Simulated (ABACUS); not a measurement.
## CoSi₂: 7 runs along one coordinate

System: CoSi₂ (Fm-3m, 3 atoms in the cell).
Method: Kohn-Sham DFT of a periodic cell, PBE, PseudoDojo NC SR 0.4.1 PBE standard, spin-polarised (ABACUS 3.10.1).

The 7 runs differ only in the geometry, by an even scaling of the cell at fixed fractional positions. The structure derives from an entry of the Crystallography Open Database.

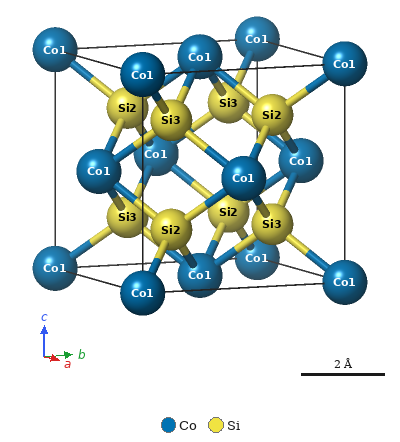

Figure 1. The structure of run 4 (ball-and-stick view of the cell 4 times as large as that of the calculation, set on its symmetry axes, seen slightly off an axis; atoms are numbered from 1 in the order of the input).

## Input of run 4
```
INPUT_PARAMETERS
suffix              CoSi2
calculation         scf
basis_type          lcao
pseudo_dir          ./
orbital_dir         ./
symmetry            1
dft_functional      pbe
ecutwfc             100
pseudo_rcut         10
nspin               2
nbands              18
ks_solver           genelpa
smearing_method     fd
smearing_sigma      0.00367493
scf_thr             1e-07
scf_nmax            100
mixing_type         broyden
mixing_beta         0.4
cal_force           1
cal_stress          1
out_mul             1
```

## File STRU of run 4
```
ATOMIC_SPECIES
Co 58.9332 Co.upf
Si 28.0850 Si.upf

NUMERICAL_ORBITAL
Co_confined-atom_7au_3s2p2d1f.orb
Si_confined-atom_7au_2s2p1d.orb

LATTICE_CONSTANT
1.8897261246

LATTICE_VECTORS
0.0000000000 2.6780000000 2.6780000000
2.6780000000 0.0000000000 2.6780000000
2.6780000000 2.6780000000 0.0000000000

ATOMIC_POSITIONS
Direct

Co
0.0
1
0.0000000000 0.0000000000 0.0000000000 1 1 1 mag 2

Si
0.0
2
0.7500000000 0.7500000000 0.7500000000 1 1 1 mag 0
0.2500000000 0.2500000000 0.2500000000 1 1 1 mag 0
```

## File KPT of run 4
```
K_POINTS
0
Gamma
9 9 9 0 0 0
```

Command:
```bash
OMP_NUM_THREADS=1 mpirun -np 4 abacus > log
```

Run 5 differs from it as follows:
```diff
-0.0000000000 2.6780000000 2.6780000000
-2.6780000000 0.0000000000 2.6780000000
-2.6780000000 2.6780000000 0.0000000000
+0.0000000000 2.6957356162 2.6957356162
+2.6957356162 0.0000000000 2.6957356162
+2.6957356162 2.6957356162 0.0000000000
```

## Results, with one run withheld

| run | volume per atom (Å³) | free energy per atom, from the lowest run given (meV) | pressure (GPa) |
| --- | --- | --- | --- |
| 1 | 12.036 | 40.56 | 15.27 |
| 2 | 12.292 | 20.07 | 10.48 |
| 3 | 12.548 | 6.79 | 6.19 |
| 4 | 12.804 | 0.00 | 2.34 |
| 5 | 13.060 | ? | ? |
| 6 | 13.316 | 3.37 | −4.20 |
| 7 | 13.572 | 12.39 | −6.96 |

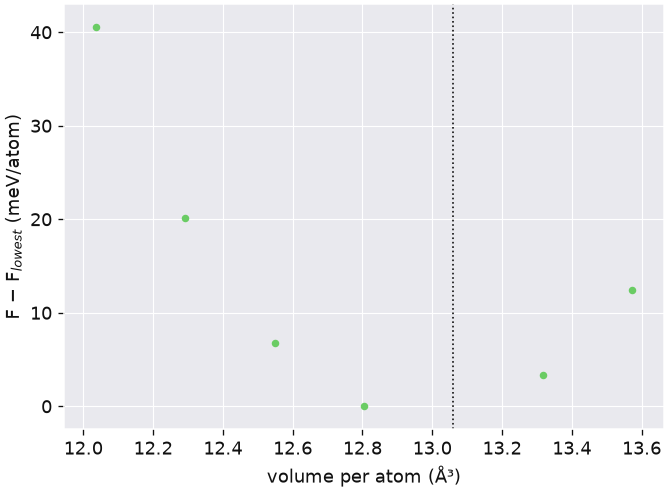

Figure 2. Free energy per atom of the runs given; the dotted line marks run 5.

What should run 5 give?

A cubic polynomial in V^(−2/3) (the Birch–Murnaghan form), fitted to the 6 runs given, misses them by at most 0.01 meV per atom. With x = V^(−2/3) − 0.18330 Å⁻², it reads F = 1.079 + 2109.9 x + 4.8182e+05 x² + 4.7134e+05 x³ (meV per atom). At run 5 it gives −0.94 meV per atom, and the run itself gives −0.91. The slope of the fit gives a pressure −dF/dV of −1.11 GPa there, and the run prints −1.11 GPa. The fit has its minimum at 12.975 Å³ per atom, where V d²F/dV² gives 172 GPa: the bulk modulus at this level, since symmetry fixes the shape and the positions.

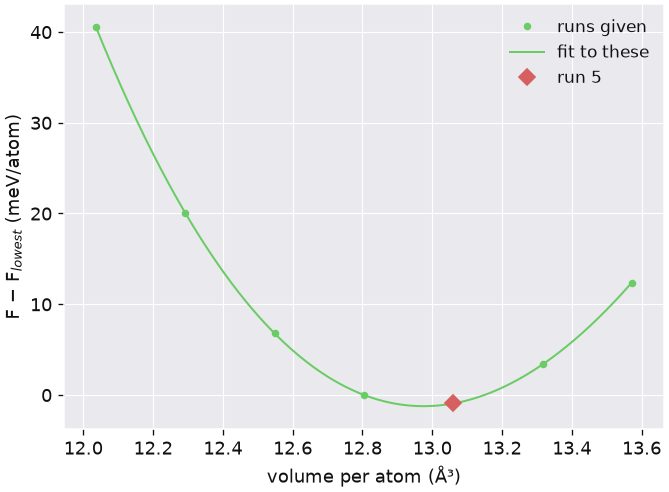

Figure 3. The fit and the withheld run.

## Some lines of the output (run 5)
```
[...]
 E_Fermi        0.9348599708         12.7194224355
 E_Fermi        0.9348753998         12.7196323567
 E_Fermi        0.9348870925         12.7197914450
 E_Fermi        0.9348905437         12.7198384010
 E_Fermi        0.9348912406         12.7198478831
 E_Fermi        0.9348904956         12.7198377457
 E_Fermi        0.9348908501         12.7198425695
 E_Fermi        0.9348909400         12.7198437932
 E_KS(sigma->0) -323.0703059550      -4395.5970155918
 E_Fermi        0.9348908766         12.7198429300
 final etot is -4395.6023202 eV
 EFERMI = 12.71984293 eV
 TOTAL-PRESSURE: -11.070358 KBAR
 !FINAL_ETOT_IS -4395.6023201666730529 eV
```

Notes: Points of doubt noted for this run: home made orbitals.

Wall time of the runs with 3 atoms in the input: PBE equation of state (6 runs), 17 to 20 s each; PBE single point, 18 s. They ran on 4 MPI ranks of Intel Xeon Platinum 8581C (Emerald Rapids). Each time covers all that its run computed. The hosts were shared with other jobs.
